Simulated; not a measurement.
# Run report: Hf, single-point calculation

System: Hf (I4/mmm, 1 atom in the cell).
Method: DFT PBEsol, scalar-relativistic, plane waves, PAW, no spin polarisation.

The structure derives from an entry of the Crystallography Open Database. It belongs to a series of runs on one base structure; here: strain +0.0500 x Voigt [1, 0, 0, 0, 0, 0], atoms carried along. Figures and captions count atoms from 1; the log counts them from 0 in places.

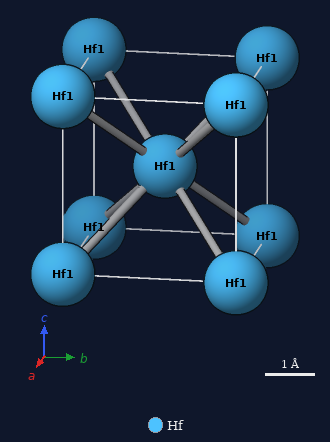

*The structure (ball-and-stick view of the cell 2 times as large as that of the calculation, set on its symmetry axes, seen slightly off an axis; atoms are numbered from 1 in the order of the input). An atom can appear more than once, as a periodic image.*

Near neighbours in the periodic cell (some may lie outside the picture): Hf has 8 Hf at 3.18 Å.

**Input file**
```yaml
crystal:
  lattice:
    - [-1.89525, 1.805, 1.805]
    - [1.89525, -1.805, 1.805]
    - [1.89525, 1.805, -1.805]
  atoms:
    - { symbol: Hf, position: [0.0, 0.0, 0.0] }
basis:
  ecutwfc: 420
kpoints:
  mp_grid: { grid: [18, 18, 18] }
hamiltonian:
  xc: pbesol
scf:
  occupations: { method: gaussian, width: 0.15 }
output:
  forces: true
  stress: true
  eigenvalues: true
  write_density: true
  write_potential: true
  elf: true
  volumetric_format: npy
```

Run on 1 thread of AMD EPYC (Zen 5), 32 GiB of memory available, shared host.

Command:
```bash
dft run input.yaml --threads 1 --pin off --max-ram 2560MiB --backend cpu --events-out ev --progress --plain --runs-dir out
```

**Log**
```
Engine: dft, x86_64-unknown-linux-gnu
Pseudopotentials: kind: paw
Pseudopotential: Hf, paw, valence charge 26, recommended cutoff 420 eV (normal), Hf.paw
Functional definition: PBEsol
  exchange = pbesol_x
  correlation = pbesol_c
Crystal: 1 atoms, lattice volume = 24.699 Å³
Basis set: ecut = 420 eV, 483 PW (Γ), exchange–correlation on 48×48×48 points (8 copies of the dense FFT grid, shifted against one another)
Bands: 17, of which v1, the nominal top of the filled ones, is band 13 counted from 1 (12 counted from 0)
Symmetry: 16 space group operations
Space group: I4/mmm (ITA 139), of the structure as read, at distance tolerance 2.9e-5 Å
k-points: 480 of 5832
Non-local potential: Hf, projectors of the file, l = 0: 3, l = 1: 2, l = 2: 2, l = 3: 3
PAW form: soft (Blöchl's): semilocal exchange-correlation on the pseudo side does not see the compensation charge
PAW frozen core: Hf, regenerated for the run's functional, and the local potential with it (the file was generated under x = pbe(κ = 0.804, μ = 0.2195149727645171), c = pbe(β = 0.06672455060314922))
PAW one-centre angular grid: Hf, 590 points (default); XC on 64 Gauss nodes
Initial density: superposition of atomic densities (neutral atoms: chi_scale 0, normalization atom), corrected by the library's trained network
Initial wavefunctions: pseudopotential atomic-orbital guess
Functional: x = pbesol(κ = 0.804, μ = 0.12345679012345678), c = pbesol(β = 0.046)
SCF iter   1: F=—  HF=-15597.728134 eV  |F-HF|=—  |Δ(HF+E_count)|=         —  Δρ=2.68e-3  dr2=1.16e-3  ethr=1.77e-3  ⟨swp⟩=4.5  Hψ=33831  notcnv=0
preconditioner: auto → Kerker (q_TF=auto, 2.752 Å⁻¹)  [metal: Δε(μ)=0.005 eV  Ē_g=18.262 eV  σ=0.150 eV  W_gap=0.02  n_scr=12 (ndim 8)  ℏωp=36.6 eV  f_vac=0.000  D(μ)=2.32/eV (n_scr^D=18)]
SCF iter   2: F=—  HF=-15597.728038 eV  |F-HF|=—  |Δ(HF+E_count)|=   9.63e-5  Δρ=1.67e-3  dr2=5.08e-4  ethr=4.45e-6  ⟨swp⟩=2.7  Hψ=17865  notcnv=0
SCF iter   3: F=—  HF=-15597.728090 eV  |F-HF|=—  |Δ(HF+E_count)|=   5.22e-5  Δρ=6.41e-4  dr2=7.27e-5  ethr=1.95e-6  ⟨swp⟩=2.0  Hψ=12093  notcnv=0
SCF iter   4: F=—  HF=-15597.728009 eV  |F-HF|=—  |Δ(HF+E_count)|=   8.06e-5  Δρ=1.64e-4  dr2=3.40e-6  ethr=2.80e-7  ⟨swp⟩=2.0  Hψ=13506  notcnv=0
SCF iter   5: F=—  HF=-15597.728009 eV  |F-HF|=—  |Δ(HF+E_count)|=   3.05e-7  Δρ=3.97e-5  dr2=2.28e-7  ethr=1.31e-8  ⟨swp⟩=1.6  Hψ=8721  notcnv=0
SCF iter   6: F=-15597.728009 eV  HF=-15597.728009 eV  |F-HF|=9.79e-9  |Δ(HF+E_count)|=   3.51e-9  Δρ=7.83e-6  dr2=1.41e-8  ethr=3.85e-10  ⟨swp⟩=8.1  Hψ=52154  notcnv=0
SCF 1 converged in 6 iterations: F = -15597.728009 eV  dr2 = 1.41e-8
  greatest PAW one-centre occupation: 0.998 electrons in one spin orbital (limit 2), on the Hf atom at site 0 (counted from 0), in its partial waves of l = 3
```

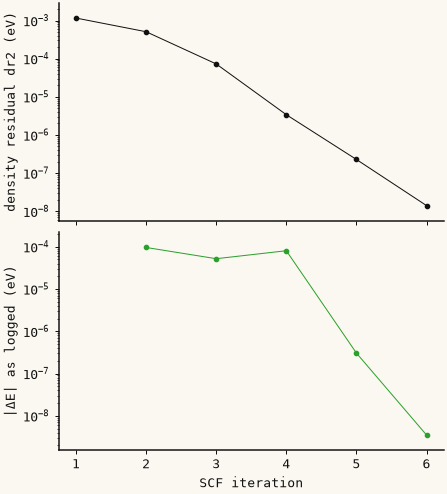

*Convergence of the self-consistent field: density residual dr2 and size of the energy change against the SCF iteration.*

The residual falls at every step.

```
SCF converged after 6 iterations
Free energy (F): -15597.728009 eV
Harris-Foulkes:  -15597.728009 eV  (|F-HF|=9.79e-9)
Internal energy: -15597.701925 eV  (E = F + TS)
E sigma→0 (E₀):  -15597.714967 eV
Entropy (-TS):   -0.026084 eV (-26.084 meV/atom)
Fermi energy:    17.375126 eV
--- Per-component energies (eV) ---
  E_band       = -25.794891
  E_kinetic    = 420.916182
  E_local      = -5337.145415  (includes V_loc(G=0)·N_el)
  E_nonlocal   = -1239.272218
  E_hartree    = 2486.116188
  E_xc         = -296.106588
  E_vxc        = -263.822705  (∫ρ·V_xc dr)
  E_paw        = -6806.277325  (= ΣΔE_a)
  E_vpaw       = 1421.305664  (= ΣTr[D̂ρ^β])
  E_aug_tail   = -0.000001  (compensation charges beyond the density's cutoff)
  E_ewald      = -4827.183839
  E_core_change = 1.251092  (= ΣΔE_core)
  E_smearing   = -0.026084  (= −TS)
  E_closure    = 0.000000  (closes the sum)
  Σ components = -15597.728009   (vs F -15597.728009, Δ=0.00e0)
--- Forces (eV/Å), atoms counted from 1 ---
  atom   1  Hf     0.00000000    -0.00000000    -0.00000000
  max |Σ_I F_I| component: 3.94e-31 eV/Å
--- Stress (GPa, compression-positive) ---
      -10.772321      -0.000000       0.000000
       -0.000000     -12.961549       0.000000
       -0.000000       0.000000     -12.961549
  P = ⅓ Tr σ = -12.2318 GPa (-122.318 kbar)
--- Band table (eV; the first three rows and the last of 480) ---
  k-point 0: bands = ["-44.4414", "-12.7817", "-12.7817", "-12.7813", "5.5802", "5.5807", "5.5807", "5.6282", "5.6358", "5.6358", "5.6559", "10.6462", "18.6364", "18.6364", "19.0984", "20.9547", "21.5828"]
  k-point 1: bands = ["-44.4402", "-12.8003", "-12.7874", "-12.7814", "5.5809", "5.5817", "5.5818", "5.6276", "5.6349", "5.6353", "5.6543", "10.7470", "18.6156", "18.6464", "19.1206", "20.8782", "21.5448"]
  k-point 2: bands = ["-44.4365", "-12.8539", "-12.8038", "-12.7811", "5.5822", "5.5850", "5.5854", "5.6258", "5.6328", "5.6336", "5.6505", "11.0422", "18.5262", "18.5619", "19.3140", "20.7010", "21.4796"]
  k-point 479: bands = ["-44.3657", "-13.2374", "-13.1800", "-13.1800", "5.5664", "5.6027", "5.6027", "5.6038", "5.6379", "5.6379", "5.6425", "15.1143", "15.2403", "23.1353", "23.3122", "23.4617", "23.4617"]
```

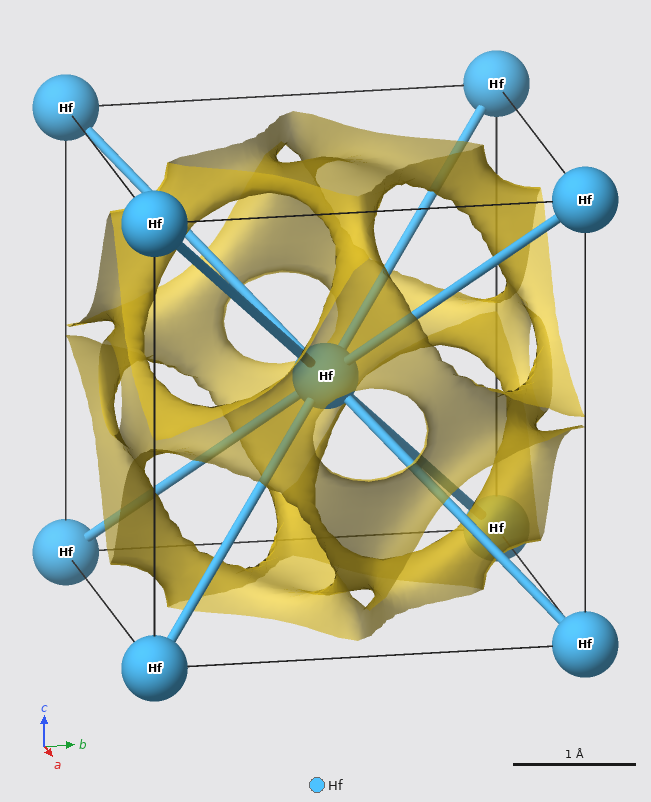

*Isosurface of the electron localisation function at 0.5 (yellow), seen slightly off an axis. Core shells and regions of very low density are left out. Sticks mark near contacts. The outline is the cell set on symmetry axes.*

The ELF exceeds this value in one network that runs through the whole crystal, counted in one cell of 2 atoms. Profiles from the grid: Hf–Hf (3.18 Å): the ELF is about 0.25 at the midpoint; no shared electron pair. The plotted fields are those of the smooth pseudo-waves, so they aren't physical inside the PAW spheres.

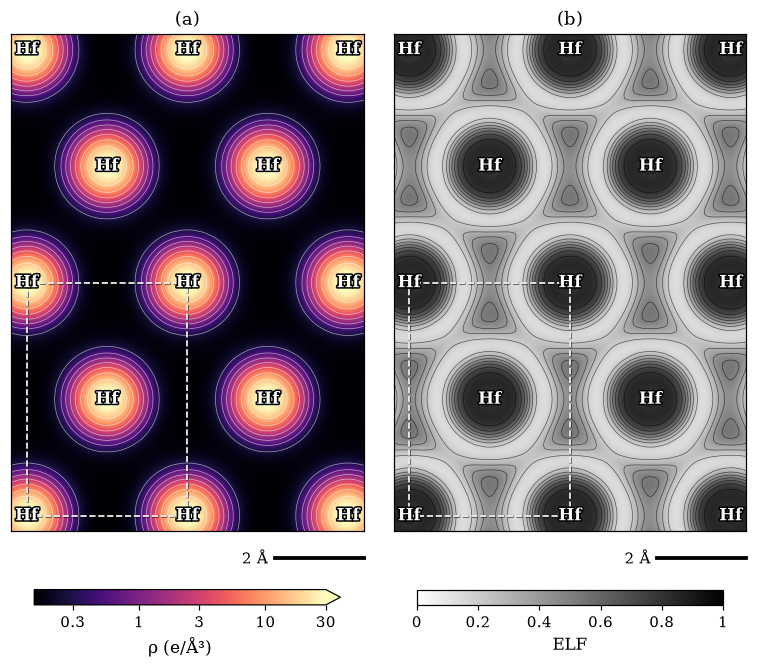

*(a) valence charge density (pseudo); (b) ELF on the (011) plane of the conventional cell.*

Hf–Hf (3.18 Å): ρ is about 0.17 e/Å³ halfway; the ELF is about 0.25 at the midpoint (no localised pair between them). Away from the nuclei the density in this plane falls to 0.15 e/Å³ at its lowest. The strong features right at Hf lie inside the PAW spheres (semicore, d or f shells) and say nothing about bonding.

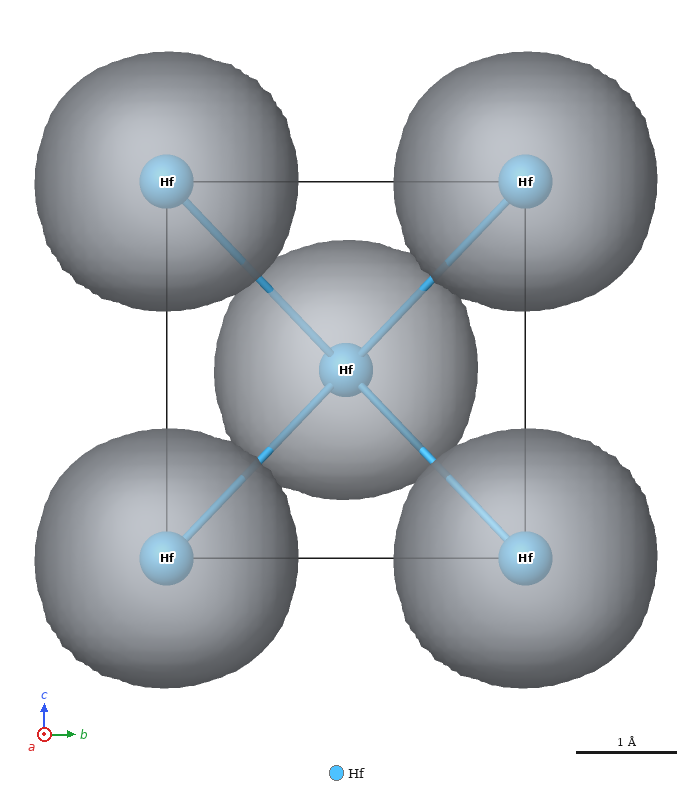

*Isosurface of the valence pseudo-density at 0.2 e/Å³ (grey), seen along the a axis. Sticks mark near contacts. The outline is the cell set on symmetry axes.*

At this value the density breaks into separate islands; it holds about 90 % of the electrons treated as valence (semicore included). It is pinched off along the Hf–Hf (3.18 Å) contacts. On the grid the lowest density along these lines, outside the cores, is 0.17 e/Å³ (Hf–Hf, 3.18 Å).

**Summary**

```csv
quantity,value
outcome,converged
space group (tolerance 0.01 Å),I4/mmm (139)
electrons treated,26
free energy,−15597.7280 eV
Fermi energy,17.375 eV
gap on the k-point mesh,none (metallic)
pressure,−12.23 GPa
largest force (length of the vector),under 0.001 eV/Å
wall time,4.2 s
peak memory,0.49 GiB
```

**Remarks**

Spin–orbit coupling is left out, which matters for Hf. The cell is under a tension of 12.2 GPa at this level, so it is not at its volume of zero pressure.
